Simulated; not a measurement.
# Geometry relaxation of Ni₉Si₅ (part 3 of 3)

Continued. System: Ni₉Si₅ (slab, 14 atoms in the cell). Method: DFT PBEsol, scalar-relativistic, plane waves, PAW, no spin polarisation; cutoff 420 eV, 9×9×1 k-mesh, Gaussian smearing of 0.1 eV. The structure derives from an entry of the Crystallography Open Database. The input holds or restrains some coordinates. It belongs to a series of runs on one base structure; here: clean slab, lower half held.

Geometry of the input (Å; fractional positions):
```
3.8685  0.0000  0.0000
-1.9342  3.3502  0.0000
0.0000  0.0000  26.8340
Si 0.6667  0.3333  0.3168
Ni 0.3333  0.6667  0.3168
Ni 0.0000  0.0000  0.3626
Si 0.3333  0.6667  0.4084
Ni 0.6667  0.3333  0.4084
Ni 0.0000  0.0000  0.4542
Si 0.6667  0.3333  0.5000
Ni 0.3333  0.6667  0.5000
Ni 0.0000  0.0000  0.5458
Si 0.3333  0.6667  0.5916
Ni 0.6667  0.3333  0.5916
Ni 0.0000  0.0000  0.6374
Si 0.6667  0.3333  0.6832
Ni 0.3333  0.6667  0.6832
```

**Output, continued**
```
  k-point 1: bands = ["-98.4987", "-98.4518", "-98.3937", "-98.2959", "-98.1056", "-98.0967", "-98.0716", "-98.0102", "-98.0012", "-59.0938", "-59.0937", "-59.0564", "-59.0564", "-59.0184", "-59.0029", "-59.0029", "-58.9432", "-58.8792", "-58.8788", "-58.8775", "-58.8212", "-58.7590", "-58.7588", "-58.7499", "-58.7496", "-58.6556", "-58.6545", "-58.6348", "-58.5991", "-58.5991", "-58.5837", "-58.5837", "-58.5322", "-58.4773", "-58.4764", "-58.4168", "-7.5747", "-6.9068", "-5.7360", "-4.3350", "-3.3535", "-0.8450", "-0.3967", "-0.1741", "-0.1626", "-0.0243", "0.0090", "0.3061", "0.3884", "0.4994", "0.7263", "0.7373", "0.7982", "1.1147", "1.2618", "1.4145", "1.4501", "1.5238", "1.5361", "1.5568", "1.6169", "1.6377", "1.6671", "2.7223", "2.7874", "2.7875", "2.8726", "3.0355", "3.0504", "3.0985", "3.1871", "3.3169", "3.3352", "3.4239", "3.4330", "3.4643", "3.4962", "3.5508", "3.5607", "3.5963", "3.6317", "3.6395", "3.7264", "3.7883", "4.0309", "4.0947", "4.7462", "5.2806", "6.0585", "6.3337", "6.4366", "6.7726", "6.8793", "6.9164", "7.4827", "7.6171", "7.6953", "7.9463", "8.1739", "8.4022", "8.5830", "8.6367", "8.8321", "9.1309", "9.3871", "9.5049", "9.5144", "9.6876", "9.7574", "9.7914"]
  k-point 2: bands = ["-98.4987", "-98.4517", "-98.3937", "-98.2958", "-98.1058", "-98.0963", "-98.0720", "-98.0103", "-98.0013", "-59.0941", "-59.0940", "-59.0567", "-59.0566", "-59.0192", "-59.0032", "-59.0031", "-58.9439", "-58.8801", "-58.8799", "-58.8757", "-58.8243", "-58.7582", "-58.7574", "-58.7505", "-58.7497", "-58.6576", "-58.6537", "-58.6329", "-58.5991", "-58.5988", "-58.5834", "-58.5834", "-58.5315", "-58.4771", "-58.4761", "-58.4164", "-7.1034", "-6.4508", "-5.3146", "-3.9964", "-3.2643", "-1.1419", "-0.8356", "-0.4717", "-0.2635", "0.0591", "0.1473", "0.1909", "0.4374", "0.4996", "0.6577", "0.7725", "0.9029", "1.2826", "1.2869", "1.4122", "1.4789", "1.5754", "1.6015", "1.6393", "1.6496", "1.7572", "1.7728", "2.5690", "2.6487", "2.6815", "2.7271", "2.8902", "2.8931", "3.0329", "3.1081", "3.1261", "3.1445", "3.2294", "3.2889", "3.3643", "3.3909", "3.4537", "3.5505", "3.5967", "3.6030", "3.6268", "3.6686", "3.7444", "3.8557", "4.0347", "4.6383", "4.6772", "4.9821", "5.2000", "5.2448", "5.6540", "5.8160", "6.0816", "6.7299", "7.1389", "7.3048", "7.7895", "7.8091", "8.0949", "8.2419", "8.5399", "8.6459", "9.4855", "9.7191", "10.0272", "10.2625", "10.4918", "10.6803", "11.1842"]
  k-point 11: bands = ["-98.4986", "-98.4516", "-98.3935", "-98.2954", "-98.1062", "-98.0953", "-98.0731", "-98.0104", "-98.0014", "-59.0958", "-59.0937", "-59.0585", "-59.0564", "-59.0214", "-59.0045", "-59.0030", "-58.9454", "-58.8849", "-58.8815", "-58.8672", "-58.8340", "-58.7577", "-58.7535", "-58.7525", "-58.7484", "-58.6620", "-58.6516", "-58.6291", "-58.5993", "-58.5979", "-58.5835", "-58.5817", "-58.5299", "-58.4770", "-58.4748", "-58.4154", "-4.4961", "-4.4281", "-4.1958", "-3.7593", "-3.2949", "-2.1296", "-1.5740", "-1.5104", "-1.2676", "-0.5627", "-0.5219", "-0.5165", "0.0752", "0.2646", "0.7427", "1.0095", "1.2378", "1.5962", "1.6660", "1.6795", "1.7434", "1.7480", "1.9948", "2.0137", "2.0798", "2.0866", "2.1437", "2.1479", "2.2524", "2.3675", "2.3993", "2.4276", "2.4983", "2.5922", "2.6614", "2.7740", "2.8618", "2.9264", "2.9400", "3.0860", "3.1309", "3.1670", "3.1993", "3.2886", "3.3161", "3.3411", "3.4251", "3.4410", "3.4627", "3.6761", "3.6912", "3.7231", "3.7619", "3.9892", "4.2390", "4.5168", "4.6547", "4.8522", "5.4740", "5.6699", "5.8756", "6.3427", "7.8339", "8.2521", "9.7360", "9.8652", "10.3897", "10.9525", "11.6483", "11.9811", "12.1169", "12.1452", "12.1621", "12.3725"]
--- Relaxed structure (5 steps of the walk, 5 accepted, 0 SCFs on fresh bases) ---
  F+E_penalty+E_count = -55357.36988262 eV   max|allowed force component| = 1.009e-2 eV/Å
  atoms:
    - { symbol: Si, position: [0.6666666666666665, 0.33333333333333326, 0.3167626646999999] }
    - { symbol: Ni, position: [0.33333333333333326, 0.6666666666666665, 0.3167626646999999] }
    - { symbol: Ni, position: [0.0, 0.0, 0.3625719985] }
    - { symbol: Si, position: [0.33333333333333326, 0.6666666666666665, 0.40838133229999996] }
    - { symbol: Ni, position: [0.6666666666666665, 0.33333333333333326, 0.40838133229999996] }
    - { symbol: Ni, position: [0.0, 0.0, 0.4541906661999999] }
    - { symbol: Si, position: [0.6666666666666665, 0.33333333333333326, 0.4989769683552019] }
    - { symbol: Ni, position: [0.33333333333333326, 0.6666666666666665, 0.5006716059745029] }
    - { symbol: Ni, position: [1.8414080994069323e-18, 5.261165998305203e-19, 0.5475842474967563] }
    - { symbol: Si, position: [0.33333333333333326, 0.6666666666666665, 0.5916496507991532] }
    - { symbol: Ni, position: [0.6666666666666665, 0.33333333333333326, 0.590262768854787] }
    - { symbol: Ni, position: [5.394561540282417e-18, 1.5413032972235484e-18, 0.6426277620359321] }
    - { symbol: Si, position: [0.6666666666666665, 0.33333333333333326, 0.6764774321719139] }
    - { symbol: Ni, position: [0.33333333333333326, 0.6666666666666665, 0.6805108918302549] }
```

**Trajectory as extended XYZ (Å, eV, eV/Å), 5 frames, from step=1 to step=5**
```
14
Lattice="3.8685 0.0000 0.0000 -1.9342 3.3502 0.0000 0.0000 0.0000 26.8340" Properties=species:S:1:pos:R:3:forces:R:3 step=1 energy=-55357.17207
Si    1.9342    1.1167    8.5000    0.0000   0.0000   0.7377
Ni    0.0000    2.2335    8.5000    0.0000   0.0000   0.6755
Ni    0.0000    0.0000    9.7292    0.0000   0.0000  -1.2235
Si    0.0000    2.2335   10.9585    0.0000   0.0000  -0.2146
Ni    1.9342    1.1167   10.9585    0.0000   0.0000  -0.0315
Ni    0.0000    0.0000   12.1877    0.0000   0.0000  -0.0866
Si    1.9342    1.1167   13.4170    0.0000   0.0000   0.0000
Ni    0.0000    2.2335   13.4170    0.0000   0.0000   0.0000
Ni    0.0000    0.0000   14.6462    0.0000   0.0000   0.0866
Si    0.0000    2.2335   15.8755    0.0000   0.0000   0.2146
Ni    1.9342    1.1167   15.8755    0.0000   0.0000   0.0315
Ni    0.0000    0.0000   17.1047    0.0000   0.0000   1.2235
Si    1.9342    1.1167   18.3340    0.0000   0.0000  -0.7377
Ni    0.0000    2.2335   18.3340    0.0000   0.0000  -0.6755
14
Lattice="3.8685 0.0000 0.0000 -1.9342 3.3502 0.0000 0.0000 0.0000 26.8340" Properties=species:S:1:pos:R:3:forces:R:3 step=2 energy=-55357.26983
Si    1.9342    1.1167    8.5000    0.0000   0.0000   0.7382
Ni    0.0000    2.2335    8.5000    0.0000   0.0000   0.6746
Ni    0.0000    0.0000    9.7292    0.0000   0.0000  -1.2291
Si    0.0000    2.2335   10.9585    0.0000   0.0000  -0.2027
Ni    1.9342    1.1167   10.9585    0.0000   0.0000  -0.0280
Ni    0.0000    0.0000   12.1877    0.0000   0.0000  -0.0298
Si    1.9342    1.1167   13.4188    0.0000   0.0000  -0.0289
Ni    0.0000    2.2335   13.4204    0.0000   0.0000   0.0097
Ni    0.0000    0.0000   14.6584    0.0000   0.0000   0.0929
Si    0.0000    2.2335   15.8803    0.0000   0.0000   0.0592
Ni    1.9342    1.1167   15.8728    0.0000   0.0000   0.0171
Ni    0.0000    0.0000   17.1422    0.0000   0.0000   0.9035
Si    1.9342    1.1167   18.2847    0.0000   0.0000  -0.5746
Ni    0.0000    2.2335   18.2905    0.0000   0.0000  -0.4015
14
Lattice="3.8685 0.0000 0.0000 -1.9342 3.3502 0.0000 0.0000 0.0000 26.8340" Properties=species:S:1:pos:R:3:forces:R:3 step=3 energy=-55357.36238
Si    1.9342    1.1167    8.5000    0.0000   0.0000   0.7332
Ni    0.0000    2.2335    8.5000    0.0000   0.0000   0.6758
Ni    0.0000    0.0000    9.7292    0.0000   0.0000  -1.2516
Si    0.0000    2.2335   10.9585    0.0000   0.0000  -0.2203
Ni    1.9342    1.1167   10.9585    0.0000   0.0000  -0.0494
Ni    0.0000    0.0000   12.1877    0.0000   0.0000   0.0986
Si    1.9342    1.1167   13.4065    0.0000   0.0000  -0.0859
Ni    0.0000    2.2335   13.4223    0.0000   0.0000   0.0290
Ni    0.0000    0.0000   14.6908    0.0000   0.0000   0.0271
Si    0.0000    2.2335   15.8570    0.0000   0.0000  -0.0616
Ni    1.9342    1.1167   15.8482    0.0000   0.0000  -0.0740
Ni    0.0000    0.0000   17.2506    0.0000   0.0000  -0.1795
Si    1.9342    1.1167   18.1437    0.0000   0.0000   0.1352
Ni    0.0000    2.2335   18.2105    0.0000   0.0000   0.2236
14
Lattice="3.8685 0.0000 0.0000 -1.9342 3.3502 0.0000 0.0000 0.0000 26.8340" Properties=species:S:1:pos:R:3:forces:R:3 step=4 energy=-55357.36952
Si    1.9342    1.1167    8.5000    0.0000   0.0000   0.7226
Ni    0.0000    2.2335    8.5000    0.0000   0.0000   0.6763
Ni    0.0000    0.0000    9.7292    0.0000   0.0000  -1.2516
Si    0.0000    2.2335   10.9585    0.0000   0.0000  -0.2033
Ni    1.9342    1.1167   10.9585    0.0000   0.0000  -0.0727
Ni    0.0000    0.0000   12.1877    0.0000   0.0000   0.1395
Si    1.9342    1.1167   13.3882    0.0000   0.0000  -0.0062
Ni    0.0000    2.2335   13.4422    0.0000   0.0000  -0.0221
Ni    0.0000    0.0000   14.6919    0.0000   0.0000   0.0211
Si    0.0000    2.2335   15.8844    0.0000   0.0000  -0.0321
Ni    1.9342    1.1167   15.8313    0.0000   0.0000   0.0356
Ni    0.0000    0.0000   17.2460    0.0000   0.0000  -0.0283
Si    1.9342    1.1167   18.1466    0.0000   0.0000   0.0007
Ni    0.0000    2.2335   18.2635    0.0000   0.0000   0.0200
14
Lattice="3.8685 0.0000 0.0000 -1.9342 3.3502 0.0000 0.0000 0.0000 26.8340" Properties=species:S:1:pos:R:3:forces:R:3 step=5 energy=-55357.36988
Si    1.9342    1.1167    8.5000    0.0000   0.0000   0.7232
Ni    0.0000    2.2335    8.5000    0.0000   0.0000   0.6767
Ni    0.0000    0.0000    9.7292    0.0000   0.0000  -1.2530
Si    0.0000    2.2335   10.9585    0.0000   0.0000  -0.2136
Ni    1.9342    1.1167   10.9585    0.0000   0.0000  -0.0732
Ni    0.0000    0.0000   12.1877    0.0000   0.0000   0.1335
Si    1.9342    1.1167   13.3895    0.0000   0.0000   0.0042
Ni    0.0000    2.2335   13.4350    0.0000   0.0000   0.0101
Ni    0.0000    0.0000   14.6939    0.0000   0.0000  -0.0039
Si    0.0000    2.2335   15.8763    0.0000   0.0000  -0.0095
Ni    1.9342    1.1167   15.8391    0.0000   0.0000   0.0086
Ni    0.0000    0.0000   17.2443    0.0000   0.0000  -0.0015
Si    1.9342    1.1167   18.1526    0.0000   0.0000  -0.0085
Ni    0.0000    2.2335   18.2608    0.0000   0.0000   0.0069
```

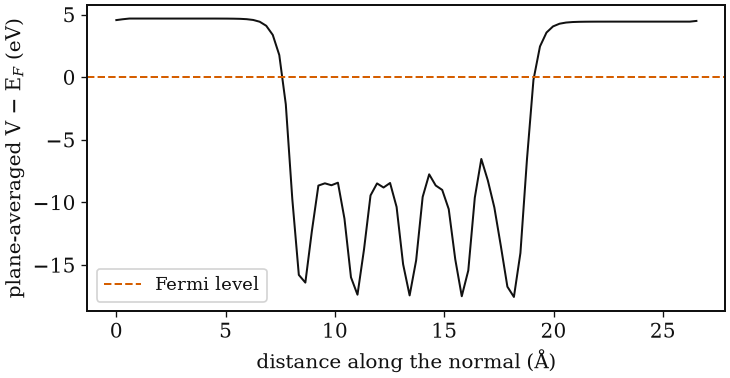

Plane average of the electrostatic potential energy of an electron across the cell, from the Fermi level. The vacuum level lies 4.45 eV above the Fermi level on the upper side and 4.69 eV on the lower.

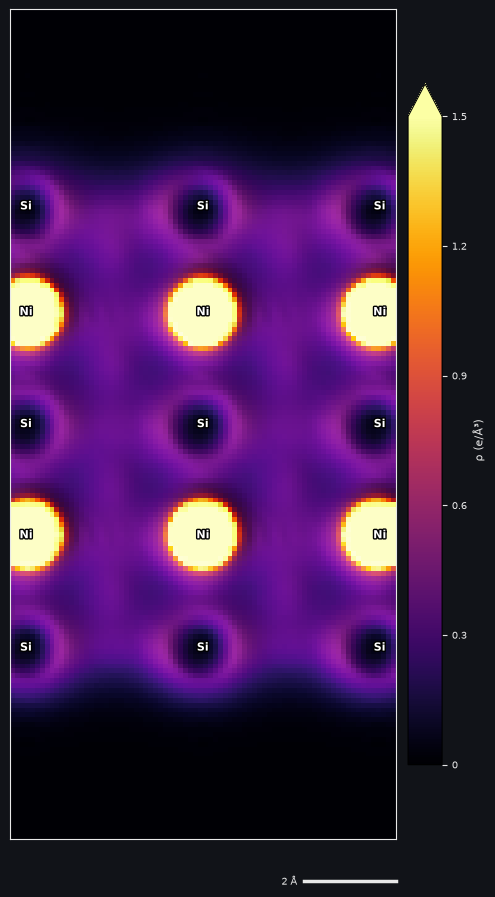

Valence charge density (pseudo) on the (010) plane of the calculation cell, a cut from vacuum to vacuum. The section cuts through Si and Ni sites. Si–Ni (2.31 Å): the density is about 0.45 e/Å³ at the midpoint. Si–Ni (2.43 Å): ρ at the midpoint is about 0.36 e/Å³. Si–Ni (2.46 Å): ρ is about 0.35 e/Å³ halfway. The density dies away to nearly zero in the vacuum. In a PAW calculation such maps are meaningful between the atoms, not at the nuclei.

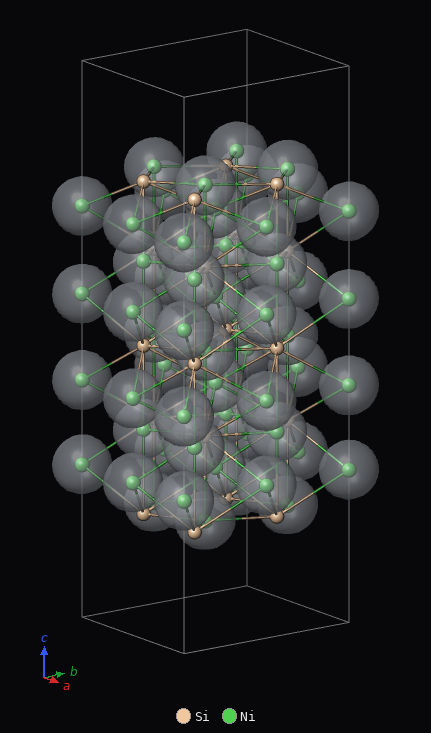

Isosurface of the valence pseudo-density at 0.8 e/Å³ (grey), seen slightly off an axis. Sticks mark near contacts. At this value the density breaks into separate islands; it holds about 75 % of the electrons treated as valence (semicore included). It is pinched off along the Si–Ni (2.23 Å), Si–Ni (2.31 Å), Si–Ni (2.38 Å) and Si–Ni (2.43 Å) contacts. On the grid the lowest density along these lines, outside the cores, is 0.5 e/Å³ (Si–Ni, 2.23 Å), 0.4 e/Å³ (Si–Ni, 2.31 Å), 0.38 e/Å³ (Si–Ni, 2.38 Å) and 0.36 e/Å³ (Si–Ni, 2.43 Å).

**Summary**

| quantity | value |
| --- | --- |
| outcome | converged under the restraints of the input |
| electrons treated | 182 |
| free energy | −55357.3699 eV |
| work function, top face | 4.45 eV |
| work function, bottom face | 4.69 eV |
| Fermi energy | 4.918 eV |
| gap on the k-point mesh | none (metallic) |
| final volume | 347.77 Å³ |
| work function (upper face) | 4.45 eV |
| largest force (length of the vector) at the end, held atoms and coordinates included | 1.253 eV/Å |
| wall time | 2.5 min (CPU time 9.3 min) |
| peak memory | 1.2 GiB |

**Remarks**

Notes on the run: the exchange-correlation potential is rough where the density is thin. The run has no spin polarisation, so a magnetic state may lie lower.
